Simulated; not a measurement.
Consider this structure.

```yaml
crystal:
  lattice:
    - [3.92827, 0.00000, 0.00000]
    - [0.00000, 3.92827, 0.00000]
    - [0.00000, 0.00000, 8.77252]
  atoms:
    - { symbol: Bi, position: [0.00000, 0.50000, 0.14222] }
    - { symbol: Bi, position: [0.50000, 0.00000, 0.85778] }
    - { symbol: Br, position: [0.00000, 0.50000, 0.67597] }
    - { symbol: Br, position: [0.50000, 0.00000, 0.32403] }
    - { symbol: O, position: [0.00000, 0.00000, 0.00000] }
    - { symbol: O, position: [0.50000, 0.50000, 0.00000] }
```

Characterise the structure given above.

Answer. The material is BiBrO. Space group: P4/nmm (No. 129). Lattice: primitive tetragonal. The arrangement is known as PbFCl type. Cell content 2 Bi, 2 Br, 2 O; Z = 2. The coordination shell of Bi holds four Br and four O (3.20 Å to Br, 2.33 Å to O). The neighbours of Br are four Bi at 3.20 Å. The neighbours of O are four Bi in a tetrahedral arrangement at 2.33 Å. The contacts within bonding distance build BiBrO layers parallel to (001).

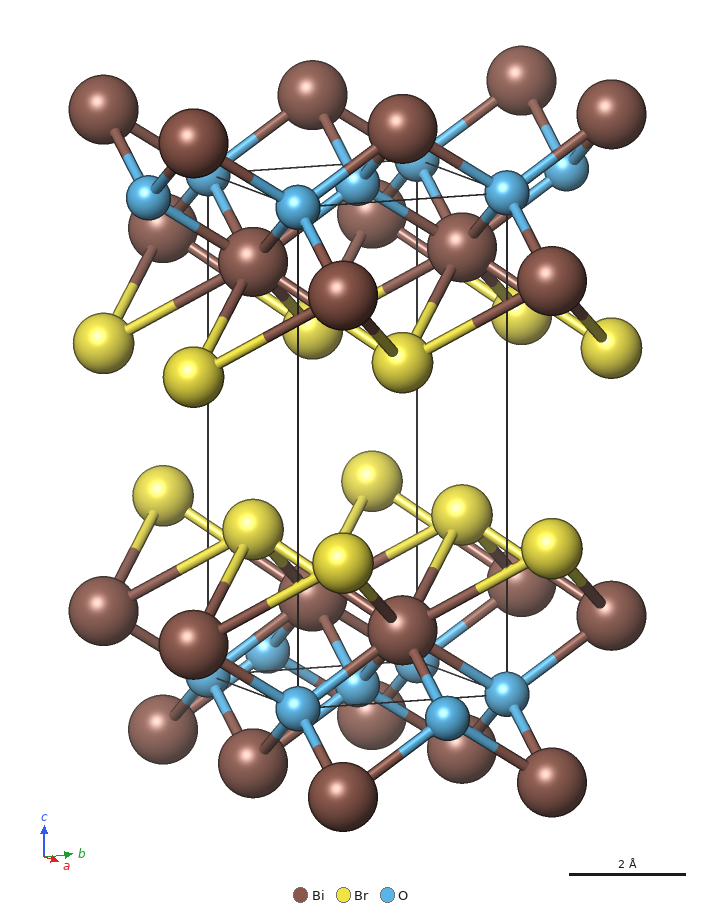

This ball-and-stick model is shown slightly off an axis. The conventional unit cell is outlined; an atom on or near a face, edge or corner is repeated at each equivalent position. The first bonded neighbours in the surrounding cells are also shown.

The initial geometry was a structure based on an entry of the Crystallography Open Database. It was relaxed at fixed volume with the program, DFT r2SCAN, scalar-relativistic, plane waves, PAW.

A run of the r2SCAN fixed-volume relaxation behind this (6 atoms in its input) took 58 s of wall time on 2 threads of Arm Neoverse V2, with a peak memory of 0.74 GiB. Command: `dft run input.yaml --threads 2 --pin off --max-ram 5120MiB --backend cpu --events-out ev --progress --plain --runs-dir out`. The host was shared, and the program was a development build.
